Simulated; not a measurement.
## A series of single points on Ti3Al

System: Ti3Al (Pm, 4 atoms in the cell).
Method: DFT LDA, scalar-relativistic, plane waves, PAW, PAW set soft_1, no spin polarisation.

The 6 runs differ only in the geometry, by a shift of atoms along one path in a fixed cell. The shift s is measured from run 4: Ti1 moves along the Cartesian direction (0.00, −1.00, 0.00), and Ti2, Ti3 and Al4 with it in fixed proportion. The structure derives from a Materials Project entry.

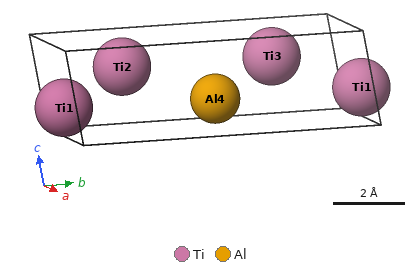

Figure 1. The structure of run 4 (spheres-only view of the cell of the calculation, set on other vectors, seen slightly off an axis; atoms are numbered from 1 in the order of the input).

### Input of run 4
```yaml
crystal:
  lattice:
    - [2.8609400907, 0.0, 0.0]
    - [-1.4304700453, 2.4776467973, 0.0]
    - [0.0, 0.0, 9.0513401041]
  atoms:
    - { symbol: Ti, position: [0.6205279864, 0.3333333333, 0.0] }
    - { symbol: Ti, position: [0.349317629, 0.6666666667, 0.751522362] }
    - { symbol: Ti, position: [0.349317629, 0.6666666667, 0.248477638] }
    - { symbol: Al, position: [0.6918053237, 0.3333333333, 0.5] }
basis:
  ecutwfc: 520.0
kpoints:
  mp_grid: { grid: [15, 15, 6] }
hamiltonian:
  xc: lda
  pseudopotentials: { kind: paw, paw: { folder: soft_1 } }
scf:
  occupations: { method: gaussian, width: 0.15 }
output:
  forces: true
  stress: true
  eigenvalues: true
```

Command:
```bash
dft run input.yaml --threads 2 --pin off --max-ram 4096MiB --backend cpu --events-out ev --progress --plain --runs-dir out
```

Run 2 differs from it as follows:
```diff
-    - { symbol: Ti, position: [0.6205279864, 0.3333333333, 0.0] }
-    - { symbol: Ti, position: [0.349317629, 0.6666666667, 0.751522362] }
-    - { symbol: Ti, position: [0.349317629, 0.6666666667, 0.248477638] }
-    - { symbol: Al, position: [0.6918053237, 0.3333333333, 0.5] }
+    - { symbol: Ti, position: [0.6738043453, 0.4398860511, 0.0] }
+    - { symbol: Ti, position: [0.3308605542, 0.629752517, 0.751522362] }
+    - { symbol: Ti, position: [0.3308605542, 0.629752517, 0.248477638] }
+    - { symbol: Al, position: [0.6627777029, 0.2752780916, 0.5] }
```

### Results, with one run withheld

| run | shift s of Ti1 (Å) | free energy per atom, from the lowest run given (meV) | pressure (GPa) | force along the path (eV/Å) |
| --- | --- | --- | --- | --- |
| 1 | −0.3960 | 32.59 | −0.99 | 0.451 |
| 2 | −0.2640 | ? | ? | ? |
| 3 | −0.1320 | 4.92 | −0.30 | 0.271 |
| 4 | 0.0000 | 0.00 | −0.15 | 0.021 |
| 5 | 0.2640 | 18.27 | −0.66 | −0.609 |
| 6 | 0.3960 | 44.66 | −1.29 | −1.001 |

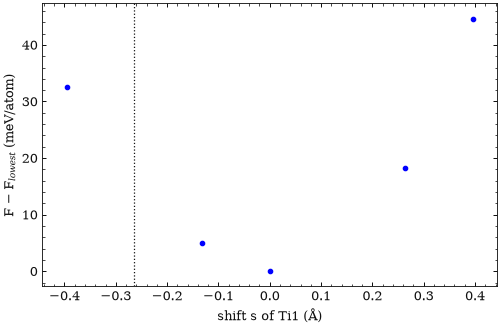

Figure 2. Free energy per atom of the runs given; the dotted line marks run 2.

Estimate the energy of run 2 from the others.

A cubic polynomial in the coordinate, fitted to the 5 runs given, misses them by at most 0.11 meV per atom. With x = s − 0.0264, it reads F = 0.13889 + 7.6045 x + 256.27 x² + 133.34 x³ (meV per atom). At run 2 it gives 16.28 meV per atom, and the run itself gives 17.14. The slope of the fit gives a force −dF/ds of 0.430 eV/Å along the path (summed over the atoms that move), and the printed forces give 0.449 eV/Å. The fit has its minimum at s = 0.0114 Å.

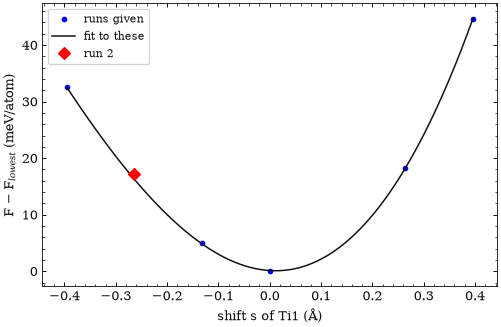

Figure 3. The fit and the withheld run.

### Output, shortened to warnings, some set-up lines, iterations and results (run 2)
```
Warning: [file] the record states the generating functional pbe (its physics header spells it `PBE`), which answers neither for hamiltonian.xc's functional nor for the lda family's — results may be inconsistent (PPs are generated against a specific XC)
Warning: [file] the record states the generating functional pbe (its physics header spells it `PBE`), which answers neither for hamiltonian.xc's functional nor for the lda family's — results may be inconsistent (PPs are generated against a specific XC)
Basis set: ecut = 520 eV, 1737 PW (Γ)
Symmetry: 2 space group operations
k-points: 452 of 1350 (time reversal used)
Initial density: superposition of atomic densities (chi_scale 0.1, normalization cell, long waves kept (reshape's long-wave potential 0.04 eV rms))
[...]
SCF iter   1: F=—  HF=-7865.284776 eV  |F-HF|=—  |Δ(HF+E_count)|=         —  Δρ=5.40e-2  dr2=8.16e0  ethr=3.10e-3  ⟨swp⟩=4.8  Hψ=40044  notcnv=0
SCF iter   2: F=—  HF=-7864.950309 eV  |F-HF|=—  |Δ(HF+E_count)|=   3.34e-1  Δρ=6.00e-2  dr2=1.42e1  ethr=3.10e-3  ⟨swp⟩=2.2  Hψ=23749  notcnv=0  defer=12
SCF iter   3: F=—  HF=-7864.543859 eV  |F-HF|=—  |Δ(HF+E_count)|=   4.06e-1  Δρ=2.52e-2  dr2=1.96e0  ethr=3.10e-3  ⟨swp⟩=3.7  Hψ=22638  notcnv=0  defer=9
SCF iter   4: F=—  HF=-7864.276954 eV  |F-HF|=—  |Δ(HF+E_count)|=   2.67e-1  Δρ=1.32e-2  dr2=3.09e-1  ethr=3.10e-3  ⟨swp⟩=2.6  Hψ=19264  notcnv=0  defer=25
SCF iter   5: F=—  HF=-7864.251437 eV  |F-HF|=—  |Δ(HF+E_count)|=   2.55e-2  Δρ=4.94e-3  dr2=3.61e-2  ethr=7.93e-4  ⟨swp⟩=2.0  Hψ=13887  notcnv=0  defer=23
SCF iter   6: F=—  HF=-7864.246825 eV  |F-HF|=—  |Δ(HF+E_count)|=   4.61e-3  Δρ=1.19e-3  dr2=2.17e-3  ethr=9.26e-5  ⟨swp⟩=1.6  Hψ=11700  notcnv=0  defer=23
SCF iter   7: F=—  HF=-7864.246627 eV  |F-HF|=—  |Δ(HF+E_count)|=   1.98e-4  Δρ=1.61e-4  dr2=1.17e-5  ethr=5.57e-6  ⟨swp⟩=1.5  Hψ=11250  notcnv=0  defer=23
SCF iter   8: F=—  HF=-7864.246622 eV  |F-HF|=—  |Δ(HF+E_count)|=   5.54e-6  Δρ=3.12e-5  dr2=7.80e-7  ethr=3.00e-8  ⟨swp⟩=2.0  Hψ=13738  notcnv=0  defer=22
SCF iter   9: F=-7864.246622 eV  HF=-7864.246622 eV  |F-HF|=4.92e-9  |Δ(HF+E_count)|=   1.96e-7  Δρ=4.25e-6  dr2=7.04e-9  ethr=2.56e-10  ⟨swp⟩=5.8  Hψ=45390  notcnv=0
SCF 1 converged in 9 iterations: F = -7864.246622 eV  dr2 = 7.04e-9
SCF converged after 9 iterations
Free energy (F): -7864.246622 eV
Harris-Foulkes:  -7864.246622 eV  (|F-HF|=4.92e-9)
Internal energy: -7864.197458 eV  (E = F + TS)
E sigma→0 (E₀):  -7864.222040 eV
Entropy (-TS):   -0.049164 eV (-12.291 meV/atom)
Fermi energy:    12.354426 eV
--- Per-component energies (eV) ---
  E_band       = -466.403866
  E_kinetic    = 870.812327
  E_local      = -3663.940352  (includes V_loc(G=0)·N_el)
  E_nonlocal   = 206.682194
  E_hartree    = 1558.404485
  E_xc         = -384.325363
  E_vxc        = -466.597381  (∫ρ·V_xc dr)
  E_paw        = -3427.949332  (= ΣΔE_a)
  E_vpaw       = -530.167735  (= ΣTr[D̂ρ^β])
  E_aug_tail   = -0.000082  (compensation charges beyond the density's cutoff)
  E_ewald      = -3024.914904
  E_core_change = 1.033569  (= ΣΔE_core)
  E_smearing   = -0.049164  (= −TS)
  E_closure    = 0.000000  (closes the sum)
  Σ components = -7864.246622   (vs F -7864.246622, Δ=0.00e0)
--- Forces (eV/Å), atoms counted from 1 ---
  atom   1  Ti     0.26441342    -0.31627544     0.00000000
  atom   2  Ti    -0.11835717     0.09957828     0.00043483
  atom   3  Ti    -0.11835717     0.09957828    -0.00043483
  atom   4  Al    -0.02770208     0.11712447     0.00000000
  max |Σ_I F_I| component: 5.60e-6 eV/Å
--- Stress (GPa, compression-positive) ---
        0.354937      -1.025855       0.000000
       -1.025855      -1.996339       0.000000
        0.000000       0.000000      -0.198518
  P = ⅓ Tr σ = -0.6133 GPa (-6.133 kbar)
```

Warnings of the run: the PAW datasets were made with another functional.

Time and hardware: 6 timed runs behind this (LDA single point; inputs of 4 atoms) took 77 to 79 s of wall time each (median 78 s), on 2 threads of Arm Neoverse N1. The hosts were shared with other jobs. The program was a development build.
